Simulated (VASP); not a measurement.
## Run report: LiH, optical-spectrum calculation (part 3 of 3)

The same run, continued: LiH (Fm-3m, 2 atoms in the cell); Kohn-Sham DFT of a periodic cell, PBE, VASP PAW PBE potentials, recommended, no spin polarisation (VASP 6.6.1); cutoff 520 eV, 12×12×12 k-mesh, Gaussian smearing of 0.03 eV. The structure derives from an entry of the Crystallography Open Database.

## Parts of OUTCAR, continued
```
  frequency dependent IMAGINARY DIELECTRIC FUNCTION (independent particle, no local field effects) current-current
     E(ev)      X         Y         Z        XY        YZ        ZX
  --------------------------------------------------------------------------------------------------------------
     0.00000     8.29955     8.29955     8.29955     0.00000     0.00000    -0.00000
     1.67950     0.53309     0.53309     0.53309     0.00000     0.00000    -0.00000
     3.35900     3.37787     3.37787     3.37787     0.00000     0.00000    -0.00000
     5.03850     3.80640     3.80640     3.80640     0.00000     0.00000    -0.00000
     6.71799     3.62940     3.62940     3.62940     0.00000     0.00000    -0.00000
     8.39749     5.60358     5.60358     5.60358    -0.00000    -0.00000    -0.00000
    10.07699     1.59727     1.59727     1.59727    -0.00000    -0.00000     0.00000
    11.75649     0.78547     0.78547     0.78547    -0.00000    -0.00000    -0.00000
    13.43599     0.55422     0.55422     0.55422     0.00000     0.00000    -0.00000
    15.11549     0.43768     0.43768     0.43768    -0.00000    -0.00000    -0.00000
    16.79499     0.13621     0.13621     0.13621    -0.00000    -0.00000     0.00000
    18.47449     0.17516     0.17516     0.17516    -0.00000     0.00000    -0.00000
    20.15398     0.06324     0.06324     0.06324     0.00000    -0.00000     0.00000
    21.83348     0.03975     0.03975     0.03975     0.00000     0.00000    -0.00000
    23.51298     0.08692     0.08692     0.08692     0.00000     0.00000     0.00000
    25.19248     0.04156     0.04156     0.04156    -0.00000    -0.00000     0.00000
    26.87198     0.04796     0.04796     0.04796     0.00000     0.00000    -0.00000
    28.55148     0.05890     0.05890     0.05890     0.00000     0.00000    -0.00000
    30.23098     0.01519     0.01519     0.01519    -0.00000    -0.00000     0.00000
    31.91047     0.01788     0.01788     0.01788    -0.00000     0.00000     0.00000
    33.58997     0.01293     0.01293     0.01293    -0.00000    -0.00000     0.00000
    35.26947     0.01367     0.01367     0.01367    -0.00000    -0.00000     0.00000
    36.94897     0.01039     0.01039     0.01039    -0.00000    -0.00000     0.00000
    38.62847     0.01454     0.01454     0.01454    -0.00000    -0.00000    -0.00000
    40.30797     0.00834     0.00834     0.00834    -0.00000    -0.00000    -0.00000
    41.98747     0.01203     0.01203     0.01203    -0.00000    -0.00000     0.00000
    43.66697     0.00608     0.00608     0.00608    -0.00000    -0.00000     0.00000
    45.34646     0.00603     0.00603     0.00603     0.00000     0.00000    -0.00000
    47.02596     0.01268     0.01268     0.01268     0.00000     0.00000    -0.00000
    48.70546     0.02743     0.02743     0.02743    -0.00000    -0.00000     0.00000
    50.38496     0.05080     0.05080     0.05080    -0.00000     0.00000    -0.00000
    52.06446     0.03982     0.03982     0.03982    -0.00000    -0.00000    -0.00000
    53.74396     0.04706     0.04706     0.04706    -0.00000    -0.00000    -0.00000
    55.42346     0.07747     0.07747     0.07747     0.00000     0.00000    -0.00000
    57.10295     0.07502     0.07502     0.07502    -0.00000    -0.00000    -0.00000
    58.78245     0.06710     0.06710     0.06710    -0.00000    -0.00000     0.00000
    60.46195     0.15427     0.15427     0.15427    -0.00000     0.00000    -0.00000
    62.14145     0.11396     0.11396     0.11396     0.00000    -0.00000     0.00000
    63.82095     0.01488     0.01488     0.01488    -0.00000    -0.00000     0.00000
    65.50045     0.01641     0.01641     0.01641     0.00000     0.00000    -0.00000
    67.17995     0.03713     0.03713     0.03713     0.00000     0.00000    -0.00000
    68.85945     0.05089     0.05089     0.05089    -0.00000    -0.00000     0.00000
    70.53894     0.03276     0.03276     0.03276    -0.00000     0.00000    -0.00000
    72.21844     0.08386     0.08386     0.08386    -0.00000    -0.00000     0.00000
    73.89794     0.04622     0.04622     0.04622     0.00000     0.00000    -0.00000
    75.57744     0.05331     0.05331     0.05331    -0.00000    -0.00000     0.00000
    77.25694     0.02875     0.02875     0.02875    -0.00000    -0.00000    -0.00000
    78.93644     0.02766     0.02766     0.02766     0.00000    -0.00000    -0.00000
    80.61594     0.03075     0.03075     0.03075     0.00000     0.00000    -0.00000
    82.29543     0.03600     0.03600     0.03600     0.00000    -0.00000    -0.00000
    83.97493     0.02887     0.02887     0.02887    -0.00000    -0.00000    -0.00000
    85.65443     0.04665     0.04665     0.04665    -0.00000     0.00000     0.00000
    87.33393     0.02214     0.02214     0.02214     0.00000     0.00000    -0.00000
    89.01343     0.03166     0.03166     0.03166     0.00000    -0.00000     0.00000
    90.69293     0.03746     0.03746     0.03746    -0.00000    -0.00000    -0.00000
    92.37243     0.01894     0.01894     0.01894     0.00000     0.00000     0.00000
    94.05193     0.01897     0.01897     0.01897     0.00000    -0.00000     0.00000
    95.73142     0.02003     0.02003     0.02003     0.00000     0.00000     0.00000
    97.41092     0.02395     0.02395     0.02395    -0.00000    -0.00000    -0.00000
    99.09042     0.01076     0.01076     0.01076     0.00000     0.00000     0.00000
   100.76992     0.01960     0.01960     0.01960    -0.00000     0.00000    -0.00000
   102.44942     0.02002     0.02002     0.02002     0.00000    -0.00000    -0.00000
   104.12892     0.00930     0.00930     0.00930     0.00000     0.00000     0.00000
   105.80842     0.01978     0.01978     0.01978    -0.00000    -0.00000    -0.00000
   107.48791     0.01171     0.01171     0.01171    -0.00000     0.00000    -0.00000
   109.16741     0.01601     0.01601     0.01601    -0.00000    -0.00000    -0.00000
   110.84691     0.01216     0.01216     0.01216     0.00000     0.00000    -0.00000
   112.52641     0.01876     0.01876     0.01876    -0.00000    -0.00000     0.00000
   114.20591     0.01371     0.01371     0.01371     0.00000     0.00000    -0.00000
   115.88541     0.01826     0.01826     0.01826    -0.00000    -0.00000    -0.00000
   117.56491     0.01126     0.01126     0.01126    -0.00000     0.00000    -0.00000
   119.24441     0.01055     0.01055     0.01055    -0.00000     0.00000    -0.00000
   120.92390     0.01444     0.01444     0.01444    -0.00000    -0.00000     0.00000
   122.60340     0.01771     0.01771     0.01771     0.00000     0.00000    -0.00000
   124.28290     0.00879     0.00879     0.00879    -0.00000    -0.00000     0.00000
   125.96240     0.01292     0.01292     0.01292    -0.00000     0.00000     0.00000
   127.64190     0.01361     0.01361     0.01361    -0.00000    -0.00000     0.00000
   129.32140     0.01357     0.01357     0.01357     0.00000     0.00000     0.00000
   131.00090     0.00992     0.00992     0.00992    -0.00000    -0.00000     0.00000
   132.68039     0.00295     0.00295     0.00295    -0.00000    -0.00000     0.00000
   134.35989     0.00070     0.00070     0.00070    -0.00000     0.00000    -0.00000
   136.03939     0.00013     0.00013     0.00013    -0.00000    -0.00000     0.00000
   137.71889     0.00006     0.00006     0.00006    -0.00000    -0.00000     0.00000
   139.39839     0.00004     0.00004     0.00004    -0.00000    -0.00000     0.00000
   141.07789     0.00003     0.00003     0.00003    -0.00000    -0.00000     0.00000
   142.75739     0.00002     0.00002     0.00002    -0.00000    -0.00000     0.00000
   144.43689     0.00002     0.00002     0.00002     0.00000    -0.00000     0.00000
   146.11638     0.00002     0.00002     0.00002     0.00000    -0.00000     0.00000
   147.79588     0.00001     0.00001     0.00001     0.00000    -0.00000     0.00000
   149.47538     0.00001     0.00001     0.00001     0.00000    -0.00000     0.00000
   151.15488     0.00001     0.00001     0.00001     0.00000    -0.00000     0.00000
   152.83438     0.00001     0.00001     0.00001     0.00000    -0.00000     0.00000
   154.51388     0.00001     0.00001     0.00001     0.00000    -0.00000     0.00000
   156.19338     0.00001     0.00001     0.00001     0.00000    -0.00000     0.00000
   157.87287     0.00001     0.00001     0.00001     0.00000    -0.00000     0.00000
   159.55237     0.00001     0.00001     0.00001     0.00000    -0.00000     0.00000
   161.23187     0.00001     0.00001     0.00001     0.00000    -0.00000     0.00000
   162.91137     0.00001     0.00001     0.00001     0.00000    -0.00000     0.00000
   164.59087     0.00000     0.00000     0.00000     0.00000    -0.00000     0.00000
   166.27037     0.00000     0.00000     0.00000     0.00000    -0.00000     0.00000

  frequency dependent      REAL DIELECTRIC FUNCTION (independent particle, no local field effects) current-current
     E(ev)        X           Y           Z          XY          YZ          ZX
  --------------------------------------------------------------------------------------------------------------
     0.00000     4.47858     4.47858     4.47858     0.00000     0.00000    -0.00000
     1.67950     4.92157     4.92157     4.92157     0.00000     0.00000    -0.00000
     3.35900     4.46800     4.46800     4.46800     0.00000     0.00000    -0.00000
     5.03850     3.78824     3.78824     3.78824     0.00000    -0.00000    -0.00000
     6.71799     2.65174     2.65174     2.65174     0.00000    -0.00000    -0.00000
     8.39749    -0.33393    -0.33393    -0.33393    -0.00000    -0.00000    -0.00000
    10.07699    -0.61061    -0.61061    -0.61061     0.00000     0.00000     0.00000
    11.75649    -0.30806    -0.30806    -0.30806     0.00000    -0.00000     0.00000
    13.43599    -0.23875    -0.23875    -0.23875    -0.00000    -0.00000    -0.00000
    15.11549     0.10325     0.10325     0.10325    -0.00000    -0.00000     0.00000
    16.79499     0.21879     0.21879     0.21879     0.00000     0.00000     0.00000
    18.47449     0.41136     0.41136     0.41136     0.00000     0.00000     0.00000
    20.15398     0.51548     0.51548     0.51548    -0.00000    -0.00000     0.00000
    21.83348     0.63043     0.63043     0.63043    -0.00000    -0.00000     0.00000
    23.51298     0.65992     0.65992     0.65992    -0.00000    -0.00000     0.00000
    25.19248     0.74387     0.74387     0.74387     0.00000     0.00000     0.00000
    26.87198     0.78272     0.78272     0.78272    -0.00000    -0.00000    -0.00000
    28.55148     0.79060     0.79060     0.79060    -0.00000    -0.00000     0.00000
    30.23098     0.81131     0.81131     0.81131    -0.00000    -0.00000     0.00000
    31.91047     0.84702     0.84702     0.84702    -0.00000    -0.00000     0.00000
    33.58997     0.86466     0.86466     0.86466    -0.00000    -0.00000     0.00000
    35.26947     0.88728     0.88728     0.88728    -0.00000    -0.00000     0.00000
    36.94897     0.90944     0.90944     0.90944    -0.00000    -0.00000     0.00000
    38.62847     0.91929     0.91929     0.91929    -0.00000    -0.00000     0.00000
    40.30797     0.93147     0.93147     0.93147    -0.00000    -0.00000     0.00000
    41.98747     0.94193     0.94193     0.94193    -0.00000    -0.00000     0.00000
    43.66697     0.95132     0.95132     0.95132    -0.00000    -0.00000     0.00000
    45.34646     0.97669     0.97669     0.97669    -0.00000    -0.00000     0.00000
    47.02596     1.00172     1.00172     1.00172    -0.00000    -0.00000    -0.00000
    48.70546     1.02086     1.02086     1.02086    -0.00000    -0.00000    -0.00000
    50.38496     0.98582     0.98582     0.98582    -0.00000    -0.00000    -0.00000
    52.06446     0.97990     0.97990     0.97990     0.00000    -0.00000     0.00000
    53.74396     0.96888     0.96888     0.96888     0.00000    -0.00000     0.00000
    55.42346     1.01753     1.01753     1.01753    -0.00000    -0.00000    -0.00000
    57.10295     0.97666     0.97666     0.97666     0.00000    -0.00000     0.00000
    58.78245     1.01959     1.01959     1.01959    -0.00000    -0.00000     0.00000
    60.46195     1.04613     1.04613     1.04613     0.00000     0.00000     0.00000
    62.14145     0.87141     0.87141     0.87141    -0.00000     0.00000    -0.00000
    63.82095     0.89177     0.89177     0.89177     0.00000     0.00000    -0.00000
    65.50045     0.95582     0.95582     0.95582     0.00000     0.00000    -0.00000
    67.17995     0.94586     0.94586     0.94586    -0.00000    -0.00000     0.00000
    68.85945     0.95804     0.95804     0.95804    -0.00000    -0.00000     0.00000
    70.53894     0.96960     0.96960     0.96960    -0.00000    -0.00000     0.00000
    72.21844     0.96382     0.96382     0.96382    -0.00000    -0.00000    -0.00000
    73.89794     0.97178     0.97178     0.97178     0.00000     0.00000    -0.00000
    75.57744     0.95726     0.95726     0.95726    -0.00000     0.00000    -0.00000
    77.25694     0.96595     0.96595     0.96595    -0.00000    -0.00000    -0.00000
    78.93644     0.94985     0.94985     0.94985    -0.00000     0.00000    -0.00000
    80.61594     0.95562     0.95562     0.95562    -0.00000     0.00000    -0.00000
    82.29543     0.96076     0.96076     0.96076     0.00000     0.00000     0.00000
    83.97493     0.97095     0.97095     0.97095    -0.00000    -0.00000     0.00000
    85.65443     0.96615     0.96615     0.96615    -0.00000    -0.00000     0.00000
    87.33393     0.95740     0.95740     0.95740     0.00000    -0.00000     0.00000
    89.01343     0.96892     0.96892     0.96892     0.00000    -0.00000     0.00000
    90.69293     0.94749     0.94749     0.94749     0.00000     0.00000    -0.00000
    92.37243     0.97144     0.97144     0.97144     0.00000     0.00000    -0.00000
    94.05193     0.96424     0.96424     0.96424     0.00000     0.00000     0.00000
    95.73142     0.96580     0.96580     0.96580    -0.00000    -0.00000     0.00000
    97.41092     0.95249     0.95249     0.95249     0.00000     0.00000    -0.00000
    99.09042     0.96745     0.96745     0.96745    -0.00000    -0.00000     0.00000
   100.76992     0.96017     0.96017     0.96017    -0.00000    -0.00000     0.00000
   102.44942     0.96069     0.96069     0.96069    -0.00000    -0.00000    -0.00000
   104.12892     0.96531     0.96531     0.96531    -0.00000    -0.00000     0.00000
   105.80842     0.97232     0.97232     0.97232    -0.00000    -0.00000     0.00000
   107.48791     0.96465     0.96465     0.96465    -0.00000    -0.00000     0.00000
   109.16741     0.96730     0.96730     0.96730     0.00000     0.00000     0.00000
   110.84691     0.97267     0.97267     0.97267    -0.00000     0.00000     0.00000
   112.52641     0.96527     0.96527     0.96527     0.00000     0.00000    -0.00000
   114.20591     0.96730     0.96730     0.96730    -0.00000     0.00000     0.00000
   115.88541     0.97465     0.97465     0.97465    -0.00000    -0.00000    -0.00000
   117.56491     0.97104     0.97104     0.97104     0.00000     0.00000     0.00000
   119.24441     0.96967     0.96967     0.96967    -0.00000    -0.00000     0.00000
   120.92390     0.96759     0.96759     0.96759     0.00000     0.00000     0.00000
   122.60340     0.97129     0.97129     0.97129    -0.00000    -0.00000     0.00000
   124.28290     0.96786     0.96786     0.96786     0.00000     0.00000     0.00000
   125.96240     0.96808     0.96808     0.96808     0.00000     0.00000     0.00000
   127.64190     0.96995     0.96995     0.96995     0.00000    -0.00000     0.00000
   129.32140     0.97253     0.97253     0.97253     0.00000     0.00000     0.00000
   131.00090     0.97277     0.97277     0.97277    -0.00000    -0.00000     0.00000
   132.68039     0.96954     0.96954     0.96954    -0.00000     0.00000     0.00000
   134.35989     0.97071     0.97071     0.97071     0.00000    -0.00000     0.00000
   136.03939     0.97354     0.97354     0.97354     0.00000     0.00000     0.00000
   137.71889     0.97508     0.97508     0.97508     0.00000     0.00000     0.00000
   139.39839     0.97649     0.97649     0.97649    -0.00000     0.00000     0.00000
   141.07789     0.97763     0.97763     0.97763    -0.00000     0.00000     0.00000
   142.75739     0.97861     0.97861     0.97861    -0.00000     0.00000     0.00000
   144.43689     0.97947     0.97947     0.97947    -0.00000     0.00000     0.00000
   146.11638     0.98026     0.98026     0.98026    -0.00000     0.00000     0.00000
   147.79588     0.98097     0.98097     0.98097    -0.00000     0.00000     0.00000
   149.47538     0.98162     0.98162     0.98162    -0.00000     0.00000     0.00000
   151.15488     0.98223     0.98223     0.98223    -0.00000     0.00000     0.00000
   152.83438     0.98280     0.98280     0.98280    -0.00000     0.00000     0.00000
   154.51388     0.98333     0.98333     0.98333    -0.00000     0.00000     0.00000
   156.19338     0.98383     0.98383     0.98383    -0.00000     0.00000     0.00000
   157.87287     0.98429     0.98429     0.98429    -0.00000     0.00000     0.00000
   159.55237     0.98474     0.98474     0.98474    -0.00000     0.00000     0.00000
   161.23187     0.98516     0.98516     0.98516    -0.00000     0.00000     0.00000
   162.91137     0.98556     0.98556     0.98556    -0.00000    -0.00000     0.00000
   164.59087     0.98594     0.98594     0.98594    -0.00000    -0.00000     0.00000
   166.27037     0.98630     0.98630     0.98630    -0.00000    -0.00000     0.00000
```

## CONTCAR
```
LiH
   1.00000000000000
     0.0000000000000000    1.9860246740000000    1.9860246740000000
     1.9860246740000000    0.0000000000000000    1.9860246740000000
     1.9860246740000000    1.9860246740000000    0.0000000000000000
  Li              H
     1     1
Direct
     0.0000000000000000    0.0000000000000000    0.0000000000000000
     0.5000000000000000    0.5000000000000000    0.5000000000000000

  0.00000000E+00  0.00000000E+00  0.00000000E+00
  0.00000000E+00  0.00000000E+00  0.00000000E+00
```

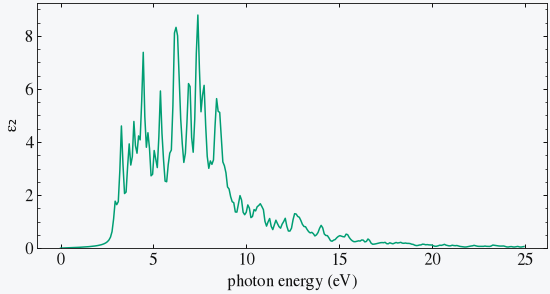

Figure 1. Imaginary part of the dielectric function (first component that the program prints). The highest peak, 8.8, lies at 7.39 eV.

This output came from the following input.

## INCAR
```
PREC     = Accurate       # precision mode
ENCUT    = 520            # plane-wave cutoff, eV
EDIFF    = 1E-6           # SCF threshold, eV
ISMEAR   = 0              # smearing method
SIGMA    = 0.03           # smearing width, eV
LREAL    = F              # projectors in reciprocal space
LASPH    = T              # aspherical terms in the spheres
NELM     = 80             # most SCF steps
ALGO     = Normal         # electronic algorithm
ISIF     = 2              # what is computed and relaxed
LWAVE    = F              # write WAVECAR
LCHARG   = F              # write CHGCAR
GGA      = PE             # functional
LOPTICS  = T              # frequency-dependent dielectric function
NBANDS   = 34             # bands
NEDOS    = 2000           # points of the DOS
CSHIFT   = 0.1
```

## KPOINTS
```
Automatic mesh
0
Gamma
  12 12 12
```

## POSCAR
```
LiH                                     
1.0
    0.0000000000      1.9860246740      1.9860246740
    1.9860246740      0.0000000000      1.9860246740
    1.9860246740      1.9860246740      0.0000000000
  Li              H             
     1     1
Direct
     0.0000000000000000    0.0000000000000000    0.0000000000000000
     0.5000000000000000    0.5000000000000000    0.5000000000000000
```

Run as:
```bash
cat potpaw_PBE.64/Li_sv/POTCAR potpaw_PBE.64/H/POTCAR > POTCAR
mpirun -np 1 vasp_std > vasp.out
```

## Results in brief

```tsv
quantity	value
outcome	converged
space group (tolerance 0.01 Å)	Fm-3m (225)
electrons treated	4
free energy	−6.1258 eV
Fermi energy of the self-consistent step	0.386 eV
gap on the k-point mesh	2.96 eV
pressure	0.73 GPa
largest force (length of the vector)	under 0.001 eV/Å
hardware	1 thread of Intel Xeon (Sapphire Rapids), 64 GiB of memory available, shared host
wall time	16 s
peak memory	0.15 GiB
```
